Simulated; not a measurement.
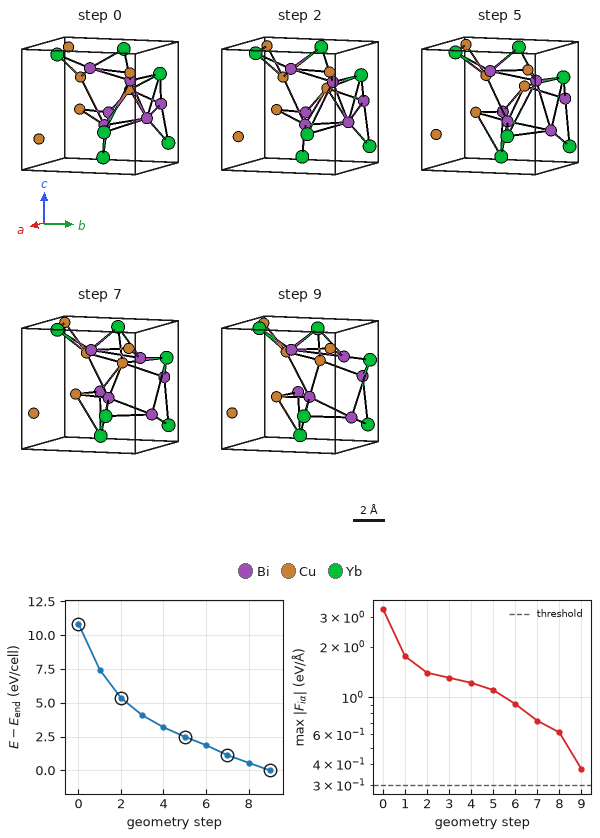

Frames of a relaxation of an amorphous cell of composition YbCuBi (coarse preliminary run), marked on the history of the run. Style: ball-and-stick. Shown: the cell of the calculation, slightly off an axis.

These are results of DFT PBE, scalar-relativistic, plane waves, PAW, not measurements.

Input file:
```yaml
crystal:
  lattice:
    - [8.0528454978, 0.0, 0.0]
    - [0.0, 8.0528454978, 0.0]
    - [0.0, 0.0, 8.0528454978]
  atoms:
    - { symbol: Bi, position: [0.4579414543, 0.5229711398, 0.3374364942] }
    - { symbol: Bi, position: [0.520127602, 0.920615832, 0.4158667851] }
    - { symbol: Bi, position: [0.0215402576, 0.3959122274, 0.3946191831] }
    - { symbol: Bi, position: [0.9256559355, 0.5721635476, 0.858176038] }
    - { symbol: Bi, position: [0.6802912535, 0.8348742955, 0.7416904779] }
    - { symbol: Bi, position: [0.1084763413, 0.8900060721, 0.4931479782] }
    - { symbol: Cu, position: [0.220927544, 0.6562232217, 0.6125057446] }
    - { symbol: Cu, position: [0.2436612703, 0.2246708816, 0.4367442808] }
    - { symbol: Cu, position: [0.3846767263, 0.1789104133, 0.964673231] }
    - { symbol: Cu, position: [0.8578101715, 0.0978089412, 0.2470064282] }
    - { symbol: Cu, position: [0.9898024808, 0.948027978, 0.8394708617] }
    - { symbol: Cu, position: [0.6313192797, 0.3782745878, 0.7468324313] }
    - { symbol: Yb, position: [0.8639605714, 0.6728765904, 0.3237124648] }
    - { symbol: Yb, position: [0.1648082512, 0.9752541395, 0.1782402215] }
    - { symbol: Yb, position: [0.1953048919, 0.4127910483, 0.0392605141] }
    - { symbol: Yb, position: [0.4694259172, 0.6980849579, 0.9756996543] }
    - { symbol: Yb, position: [0.8144380845, 0.2422280777, 0.9472478136] }
    - { symbol: Yb, position: [0.3150636867, 0.9580561428, 0.7647154214] }
basis:
  ecutwfc: 420
kpoints:
  mp_grid: { grid: [1, 1, 1] }
hamiltonian:
  xc: pbe
scf:
  occupations: { method: gaussian, width: 0.1 }
  convergence: { dr2_threshold: 0.0001 }
output:
  forces: true
  stress: false
  eigenvalues: true
relax:
  adjacent_minimum: "off"
  f_tol: 0.3
  max_steps: 10
```

Launched with:
```bash
dft run input.yaml --threads 8 --pin off --max-ram 14336MiB --backend cpu --events-out ev --progress --plain --runs-dir out
```

Question: Describe the path.

Answer: The relaxation stopped without meeting its thresholds, so the last structure isn't shown to be converged. It used up its limit of 10 steps. Over 9 geometry steps the energy falls by 10.860 eV per cell of the calculation. Largest force component: 3.4 eV/Å at the start, 0.37 eV/Å at the end. Bi2 moves most: 1.38 Å along [0 1 −3]. By element the largest moves are Bi 1.38 Å, Cu 1.18 Å, Yb 0.84 Å. The cell doesn't change. Among the contacts that change: Bi2–Cu9 4.326 → 2.683 Å, Cu7–Cu12 4.135 → 2.570 Å, Bi2–Cu7 3.584 → 5.056 Å, Bi2–Bi5 3.004 → 4.369 Å. New near contacts form, among them: Bi2–Cu9 (4.33 → 2.68 Å), Cu12–Yb15 (4.24 → 3.15 Å), Cu12–Yb18 (4.24 → 3.00 Å), Cu7–Cu12 (4.14 → 2.57 Å). Near contacts open, among them: Cu7–Yb18 (2.83 → 3.71 Å). Bond angles that change, for instance: Bi2–Bi1–Cu7 67.8° → 108.2°, Bi3–Cu8–Yb18 128.3° → 92.4°, Yb14–Bi6–Yb18 126.2° → 93.1°. From step 0 to 2: Cu9 moves most (0.33 Å), energy −5.500 eV per cell of the calculation. From step 2 to 5: Bi2 moves most (0.58 Å), energy −2.873 eV per cell of the calculation. From step 5 to 7: Bi2 moves most (0.34 Å), energy −1.357 eV per cell of the calculation. From step 7 to 9: Cu12 moves most (0.39 Å), energy −1.130 eV per cell of the calculation.

| step | E − E(0), meV/atom | largest force component, eV/Å |
| --- | --- | --- |
| 0 | 0.00 | 3.3506 |
| 1 | -189.31 | 1.7542 |
| 2 | -305.56 | 1.3988 |
| 3 | -376.62 | 1.3051 |
| 4 | -425.99 | 1.2174 |
| 5 | -465.20 | 1.1039 |
| 6 | -499.59 | 0.9118 |
| 7 | -540.58 | 0.7246 |
| 8 | -572.01 | 0.6174 |
| 9 | -603.33 | 0.3743 |

Limits of the set-up: the k-point mesh may be coarse for a cell with partly filled bands; the periodic images lie only 8.1 Å apart, so the values are limited by the cell's size; 4f states are treated without a Hubbard U.

Cost: the PBE relaxation behind this (18 atoms in its input) lasted 36 s of wall time on 8 threads of Arm Neoverse V1, with a peak memory of 0.74 GiB. The host was shared, so the time is rough. The program was a development build.
